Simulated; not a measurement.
NaAlSi, space group P4/nmm:1 (No. 129), a = 4.135 Å, b = 4.135 Å, c = 7.379 Å, α = 90.00°, β = 90.00°, γ = 90.00°

```tsv
site	Wyckoff	x	y	z
Na	2c	0.5000	0.0000	0.6220
Al	2a	0.0000	0.0000	0.0000
Si	2c	0.5000	0.0000	0.2230
```

Origin: a calculation's input that goes back to an entry of the Crystallography Open Database (an earlier step may have relaxed or displaced it).

Question: Describe the coordination of Al.

Answer: AlSi4: a slightly distorted tetrahedron (coordination number 4, S = 0.32; next best see-saw, S = 8.9). Bonds: 4 × Al–Si 2.64 Å. The next neighbour, not counted, lies at 2.92 Å.

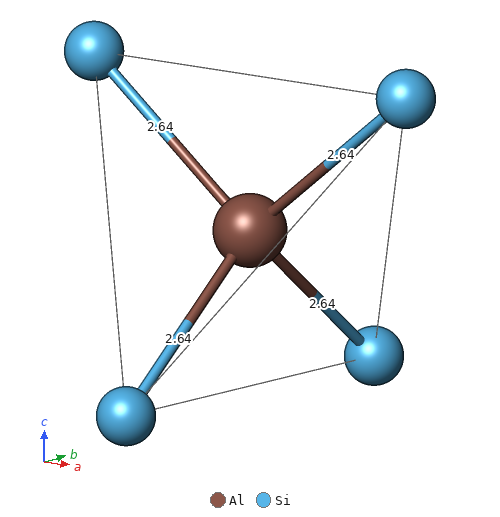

The polyhedron about Al. The shape measure S (0 to 100) is the computed least-squares distance from an ideal polyhedron; S = 0 means ideal.

The calculation behind this (6 atoms in its input) took 24 s (wall time) on 2 threads of Arm Neoverse V2. The host was shared, so the time is rough. The program was a development build.
